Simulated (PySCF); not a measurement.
**Density-of-states run of As**

As (R-3m, 2 atoms in the cell), computed with Kohn-Sham DFT of a periodic cell in Gaussian orbitals, PBE, DZVP-MOLOPT-SR/GTH-PBE, no spin polarisation (PySCF 2.14.0).

The structure derives from an entry of the Crystallography Open Database. Its volume is 0.80 times that of the source entry. It belongs to a series of runs on one base structure; here: volume = 0.8.

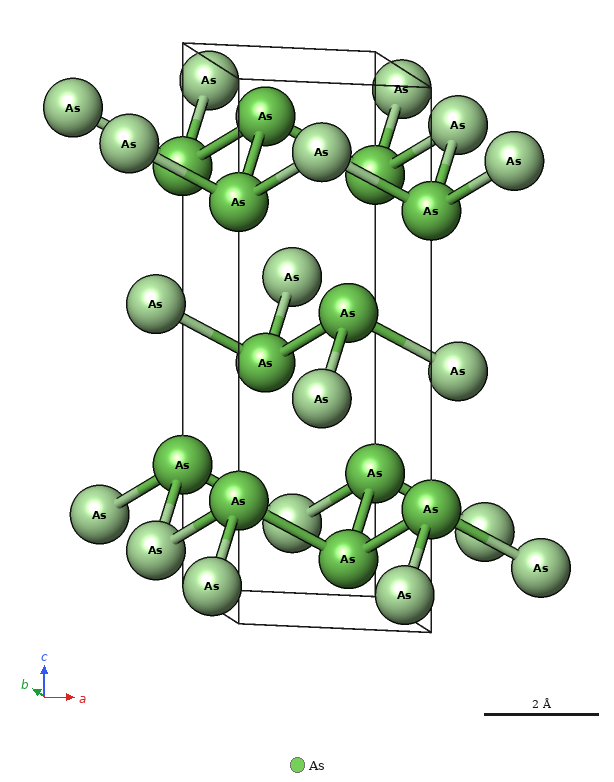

The structure (ball-and-stick view of the cell 3 times as large as that of the calculation, set on its symmetry axes, seen slightly off an axis; neighbours outside the cell are drawn fainter). An atom can appear more than once, as a periodic image. Near neighbours in the periodic cell (some may lie outside the picture): As has 3 As at 2.33 Å.

The input
```python
import json
import numpy as np
from pyscf.pbc import gto, scf, dft, df
from pyscf.pbc.tools import pyscf_ase
from ase.io import read

atoms = read('As.xyz')
cell = pyscf_ase.cell_from_ase(atoms)
cell.basis = 'DZVP-MOLOPT-SR-GTH-q5'
cell.pseudo = 'GTH-PBE-q5'
cell.ke_cutoff = 50  # hartree
cell.exp_to_discard = 0.02
cell.precision = 1e-08
cell.max_memory = 5880  # MB
cell.verbose = 4
cell.build()

res = {}
kpts = cell.make_kpts([7, 7, 7])
mf = dft.KRKS(cell, kpts, xc='pbe')
mf = mf.multigrid_numint()
mf = mf.smearing(sigma=0.00183747, method='fermi')  # hartree
mf.conv_tol = 1e-07
mf.max_cycle = 60

atoms.calc = pyscf_ase.PySCF(method=mf)
print('ASE energy = %.8f eV' % atoms.get_potential_energy())
mf = atoms.calc.method_scan
res.update(converged=bool(mf.converged), e_tot=mf.e_tot, nelec=cell.nelectron, nao=cell.nao, mesh=list(map(int, cell.mesh)), a=cell.lattice_vectors().tolist(), coords=cell.atom_coords().tolist(),
           mo_energy=[np.real(x).tolist() for x in mf.mo_energy], mo_occ=[np.real(x).tolist() for x in mf.mo_occ])
res.update(e_free=mf.e_free, e_zero=mf.e_zero)
res.update(kpts=cell.get_scaled_kpts(kpts).tolist())
res['parts'] = {k: float(np.real(v)) for k, v in mf.scf_summary.items() if np.isscalar(v)}
json.dump(res, open('results.json', 'w'))
if not mf.converged:
    raise SystemExit('SCF not converged')

print('levels (eV)')
for i, kp in enumerate(res['kpts'][:40]):
    print('k %7.4f %7.4f %7.4f  ' % tuple(kp), ' '.join('%.3f' % (x * 27.211386) for x in res['mo_energy'][i][:10]))

# Mulliken populations
dm, s = np.asarray(mf.make_rdm1()), np.asarray(mf.get_ovlp())
sites = cell.aoslice_by_atom()[:, 2:]
tot = np.einsum('kij,kji->i', dm, s).real / len(kpts)
res['mulliken'] = [cell.atom_charge(i) - tot[a0:a1].sum() for i, (a0, a1) in enumerate(sites)]
print('Mulliken charges', np.round(res['mulliken'], 5))

# density of states, Gaussians of 0.15 eV
e = np.asarray(mf.mo_energy).real.reshape(1, -1) * 27.211386
ef = mf.get_fermi()
ef = np.max(ef) * 27.211386
x = np.arange(-15, 10.01, 0.1) + round(ef, 1)
dos = np.exp(-((x[:, None, None] - e) / 0.15) ** 2 / 2).sum(-1).T / (0.15 * np.sqrt(2 * np.pi) * len(kpts)) * 2
res.update(dos_e=x.tolist(), dos=dos.tolist())
for a, b in zip(x[::5], dos.T[::5]):
    print('%8.2f' % a, ' '.join('%9.4f' % y for y in b))
res['done'] = True
json.dump(res, open('results.json', 'w'))
```

File As.xyz
```
2
Lattice="1.7459771767 1.0080403929 3.2621661829 -1.7459771767 1.0080403929 3.2621661829 0.0000000000 -2.0160807859 3.2621661829" Properties=species:S:1:pos:R:3 pbc="T T T"
As     0.0000000000      0.0000000000      2.2117486720
As     0.0000000000     -0.0000000001      7.5747498767
```

Command:
```bash
OMP_NUM_THREADS=4 python -u run.py > log
```

Log
```
Discarded 0 diffused primitive functions, 0 contracted functions

PySCF version 2.14.0

[INPUT] verbose = 4
[INPUT] num. atoms = 2
[INPUT] num. electrons = 10
[INPUT] charge = 0
[INPUT] spin (= nelec alpha-beta = 2S) = 0
[INPUT] symmetry False subgroup None
[INPUT] Mole.unit = angstrom
[INPUT] Symbol           X                Y                Z      unit          X                Y                Z       unit  Magmom
[INPUT]  1 As     0.000000000000   0.000000000000   2.211748672000 AA    0.000000000000   0.000000000000   4.179599246450 Bohr   0.0
[INPUT]  2 As     0.000000000000  -0.000000000100   7.574749876700 AA    0.000000000000  -0.000000000189  14.314202729046 Bohr   0.0

nuclear repulsion = -14.3234916358157
number of shells = 6
number of NR pGTOs = 72
number of NR cGTOs = 26
basis = DZVP-MOLOPT-SR-GTH-q5
ecp = {}
lattice vectors  a1 [3.299418684, 1.904920265, 6.164600658]
                 a2 [-3.299418684, 1.904920265, 6.164600658]
                 a3 [0.000000000, -3.809840530, 6.164600658]
dimension = 3
low_dim_ft_type = None
Cell volume = 232.472
exp_to_discard = 0.02
rcut = 24.62167193903601 (nimgs = [5 5 5])
precision = 1e-08
pseudo = GTH-PBE-q5
ke_cutoff = 50
    = [25 25 25] mesh (15625 PWs)
Create scanner for <class 'pyscf.pbc.scf.smearing.SmearingKRKS'>
Set new lattice vectors
[[ 1.74597718  1.00804039  3.26216618]
 [-1.74597718  1.00804039  3.26216618]
 [ 0.         -2.01608079  3.26216618]]
New geometry
   1 As     0.000000000000   0.000000000000   2.211748672000 AA    0.000000000000   0.000000000000   4.179599246450 Bohr
   2 As     0.000000000000  -0.000000000100   7.574749876700 AA    0.000000000000  -0.000000000189  14.314202729046 Bohr
Discarded 0 diffused primitive functions, 0 contracted functions

******** <class 'pyscf.scf.hf.SmearingKRKS_Scanner'> ********
method = SmearingKRKS_Scanner
initial guess = minao
damping factor = 0
level_shift factor = 0
DIIS = <class 'pyscf.scf.diis.CDIIS'>
diis_start_cycle = 1
diis_space = 8
diis_damp = 0
SCF conv_tol = 1e-07
SCF conv_tol_grad = None
SCF max_cycles = 60
direct_scf = True
direct_scf_tol = 1e-13

******** PBC SCF flags ********
N kpts = 343
Exchange divergence treatment (exxdiv) = ewald
    madelung (= occupied orbital energy shift) = 0.06690754024817834
    Total energy shift due to Ewald probe charge = -1/2 * Nelec*madelung = -0.334537701241
Smearing method = fermi
DF object = <pyscf.pbc.df.fft.FFTDF object>
XC functionals = pbe
small_rho_cutoff = 0
Uniform grid, mesh = [25 25 25]
Set gradient conv threshold to 0.000316228
nelec by numeric integration = 10.000000000000002
init E= -12.7483608089192
    sigma = 0.00183747  Optimized mu = 0.411124150376  entropy = 0.0923605501534
nelec by numeric integration = 10.000000000000016
    Total E(T) = -12.586813209091  Free energy = -12.5869829188311  E0 = -12.5868980639611
cycle= 1 E= -12.586813209091  delta_E= 0.162  |g|= 0.595  |ddm|= 46.6
    sigma = 0.00183747  Optimized mu = 0.408994835411  entropy = 0.0804640359078
nelec by numeric integration = 10.000000000000014
    Total E(T) = -12.5871583907585  Free energy = -12.5873062410105  E0 = -12.5872323158845
cycle= 2 E= -12.5871583907585  delta_E= -0.000345  |g|= 0.458  |ddm|= 7.04
    sigma = 0.00183747  Optimized mu = 0.409435281958  entropy = 0.0929331056368
nelec by numeric integration = 10.000000000000014
    Total E(T) = -12.5876177870211  Free energy = -12.5877885488147  E0 = -12.5877031679179
cycle= 3 E= -12.5876177870211  delta_E= -0.000459  |g|= 0.00615  |ddm|= 2.47
    sigma = 0.00183747  Optimized mu = 0.409546867255  entropy = 0.0927302914633
nelec by numeric integration = 10.000000000000012
    Total E(T) = -12.587618273153  Free energy = -12.5877886622816  E0 = -12.5877034677173
cycle= 4 E= -12.587618273153  delta_E= -4.86e-07  |g|= 0.000733  |ddm|= 0.0747
    sigma = 0.00183747  Optimized mu = 0.409539301233  entropy = 0.0927541587309
nelec by numeric integration = 10.000000000000009
    Total E(T) = -12.5876182307195  Free energy = -12.5877886637035  E0 = -12.5877034472115
cycle= 5 E= -12.5876182307195  delta_E= 4.24e-08  |g|= 1.38e-05  |ddm|= 0.00655
    sigma = 0.00183747  Optimized mu = 0.409539399437  entropy = 0.0927535919748
```

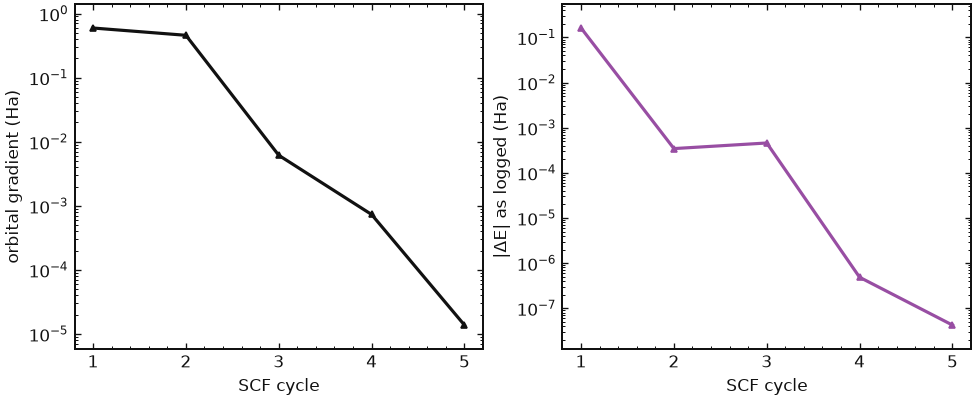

Convergence of the self-consistent field: orbital gradient and size of the energy change against the SCF cycle. The residual falls at every step.

```
nelec by numeric integration = 10.000000000000012
    Total E(T) = -12.5876182317612  Free energy = -12.5877886637038  E0 = -12.5877034477325
Extra cycle  E= -12.5876182317612  delta_E= -1.04e-09  |g|= 8.68e-06  |ddm|= 0.000155
converged SCF energy = -12.5876182317612
ASE energy = -342.52653878 eV
levels (eV)
k  0.0000  0.0000  0.0000   -6.357 6.299 7.836 8.465 8.465 12.597 14.243 14.243 18.142 18.142
k -0.0000 -0.0000  0.1429   -6.076 4.641 7.612 8.162 8.790 13.127 14.056 14.101 16.976 17.717
k -0.0000 -0.0000  0.2857   -5.078 1.796 7.341 7.643 9.643 12.197 12.606 13.044 18.260 18.958
k -0.0000 -0.0000  0.4286   -3.515 -0.852 7.320 7.419 10.334 11.119 11.206 12.292 19.911 22.317
k -0.0000 -0.0000  0.5714   -3.515 -0.852 7.320 7.419 10.334 11.119 11.206 12.292 19.911 22.317
k -0.0000 -0.0000  0.7143   -5.078 1.796 7.341 7.643 9.643 12.197 12.606 13.044 18.260 18.958
k -0.0000 -0.0000  0.8571   -6.076 4.641 7.612 8.162 8.790 13.127 14.056 14.101 16.976 17.717
k -0.0000  0.1429  0.0000   -6.076 4.641 7.612 8.162 8.790 13.127 14.056 14.101 16.976 17.717
k -0.0000  0.1429  0.1429   -6.001 4.535 6.884 7.688 9.862 12.590 13.407 15.134 17.205 18.718
k  0.0000  0.1429  0.2857   -5.266 2.728 6.144 6.955 9.518 12.781 14.034 14.805 16.300 19.515
k -0.0000  0.1429  0.4286   -3.912 0.208 5.790 6.573 8.931 13.012 13.126 14.279 17.869 21.034
k -0.0000  0.1429  0.5714   -2.711 -1.391 5.430 7.196 8.893 11.737 12.526 14.626 19.918 21.744
k -0.0000  0.1429  0.7143   -4.249 0.700 5.588 8.118 9.131 11.445 12.156 14.829 17.978 19.623
k  0.0000  0.1429  0.8571   -5.482 3.104 6.555 8.550 8.728 12.388 12.961 14.500 16.389 19.131
k -0.0000  0.2857  0.0000   -5.078 1.796 7.341 7.643 9.643 12.197 12.606 13.044 18.260 18.958
k  0.0000  0.2857  0.1429   -5.266 2.728 6.144 6.955 9.518 12.781 14.034 14.805 16.300 19.515
k -0.0000  0.2857  0.2857   -4.810 2.600 5.100 6.476 7.702 12.374 15.302 16.584 18.362 20.576
k  0.0000  0.2857  0.4286   -3.765 1.110 4.265 5.841 7.024 13.384 15.931 16.823 17.230 22.861
k  0.0000  0.2857  0.5714   -2.284 -0.849 3.447 6.297 7.077 14.241 14.990 16.728 17.879 21.221
k -0.0000  0.2857  0.7143   -2.840 -0.556 3.769 7.443 7.736 12.755 13.204 17.283 18.249 20.745
k -0.0000  0.2857  0.8571   -4.249 0.700 5.588 8.118 9.131 11.445 12.156 14.829 17.978 19.623
k -0.0000  0.4286  0.0000   -3.515 -0.852 7.320 7.419 10.334 11.119 11.206 12.292 19.911 22.317
k -0.0000  0.4286  0.1429   -3.912 0.208 5.790 6.573 8.931 13.012 13.126 14.279 17.869 21.034
k -0.0000  0.4286  0.2857   -3.765 1.110 4.265 5.841 7.024 13.384 15.931 16.823 17.230 22.861
k -0.0000  0.4286  0.4286   -3.156 0.700 3.998 5.736 5.755 11.663 17.792 19.291 19.648 22.199
k -0.0000  0.4286  0.5714   -2.484 -0.039 3.221 5.724 5.993 13.048 16.907 17.589 20.134 22.948
k -0.0000  0.4286  0.7143   -2.284 -0.849 3.447 6.297 7.077 14.241 14.990 16.728 17.879 21.221
k -0.0000  0.4286  0.8571   -2.711 -1.391 5.430 7.196 8.893 11.737 12.526 14.626 19.918 21.744
k -0.0000  0.5714  0.0000   -3.515 -0.852 7.320 7.419 10.334 11.119 11.206 12.292 19.911 22.317
k -0.0000  0.5714  0.1429   -2.711 -1.391 5.430 7.196 8.893 11.737 12.526 14.626 19.918 21.744
k  0.0000  0.5714  0.2857   -2.284 -0.849 3.447 6.297 7.077 14.241 14.990 16.728 17.879 21.221
k -0.0000  0.5714  0.4286   -2.484 -0.039 3.221 5.724 5.993 13.048 16.907 17.589 20.134 22.948
k -0.0000  0.5714  0.5714   -3.156 0.700 3.998 5.736 5.755 11.663 17.792 19.291 19.648 22.199
k -0.0000  0.5714  0.7143   -3.765 1.110 4.265 5.841 7.024 13.384 15.931 16.823 17.230 22.861
k  0.0000  0.5714  0.8571   -3.912 0.208 5.790 6.573 8.931 13.012 13.126 14.279 17.869 21.034
k  0.0000  0.7143  0.0000   -5.078 1.796 7.341 7.643 9.643 12.197 12.606 13.044 18.260 18.958
k  0.0000  0.7143  0.1429   -4.249 0.700 5.588 8.118 9.131 11.445 12.156 14.829 17.978 19.623
k -0.0000  0.7143  0.2857   -2.840 -0.556 3.769 7.443 7.736 12.755 13.204 17.283 18.249 20.745
k  0.0000  0.7143  0.4286   -2.284 -0.849 3.447 6.297 7.077 14.241 14.990 16.728 17.879 21.221
k -0.0000  0.7143  0.5714   -3.765 1.110 4.265 5.841 7.024 13.384 15.931 16.823 17.230 22.861
Mulliken charges [-0.  0.]
   -3.90    0.6912
   -3.40    0.3936
   -2.90    0.7459
   -2.40    0.4028
   -1.90    0.1913
   -1.40    0.2020
   -0.90    0.7564
   -0.40    0.3124
    0.10    0.6435
    0.60    0.7195
    1.10    0.5486
    1.60    0.3153
    2.10    0.0259
    2.60    0.3385
    3.10    0.6916
    3.60    0.6035
    4.10    0.4305
    4.60    1.0208
    5.10    0.7159
    5.60    0.7940
    6.10    0.9019
    6.60    1.1780
    7.10    1.2300
    7.60    1.0669
    8.10    0.7556
    8.60    0.7687
    9.10    0.5505
    9.60    0.8327
   10.10    0.2782
   10.60    0.2152
   11.10    0.4016
   11.60    0.4322
   12.10    1.1818
   12.60    1.2760
   13.10    1.4568
   13.60    1.0911
   14.10    0.7325
   14.60    1.2064
   15.10    0.8722
   15.60    0.8822
   16.10    0.6350
   16.60    0.7448
   17.10    0.5182
   17.60    1.2818
   18.10    1.3357
   18.60    0.6704
   19.10    0.9978
   19.60    1.0970
   20.10    0.9046
   20.60    0.6406
   21.10    0.9815
```

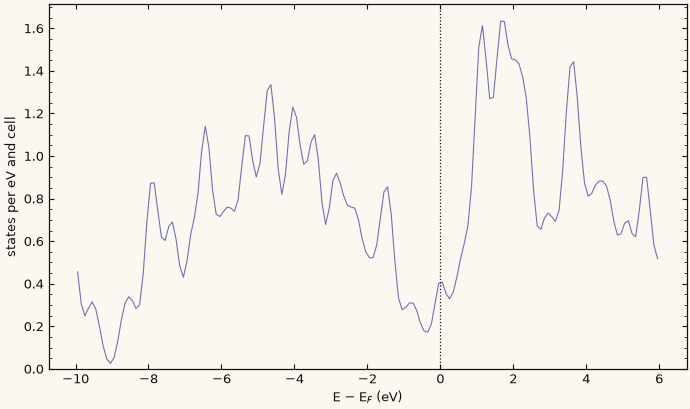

Density of states from the levels on the mesh of the run, whose fine structure reflects that mesh, with energies from the Fermi level of the run. At the top of the window the curve may fall because the computed bands end.

Results in brief

| quantity | value |
| --- | --- |
| outcome | converged |
| space group (tolerance 0.01 Å) | R-3m (166) |
| electrons treated | 10 |
| free energy | −342.5312 eV |
| total energy | −342.5265 eV |
| Fermi energy | 11.144 eV |
| gap on the k-point mesh | none (metallic) |
| hardware | 4 threads of Intel Xeon (Granite Rapids), 32 GiB of memory available, shared host |
| wall time | 29 s (CPU time 1.7 min) |
| peak memory | 2.3 GiB |
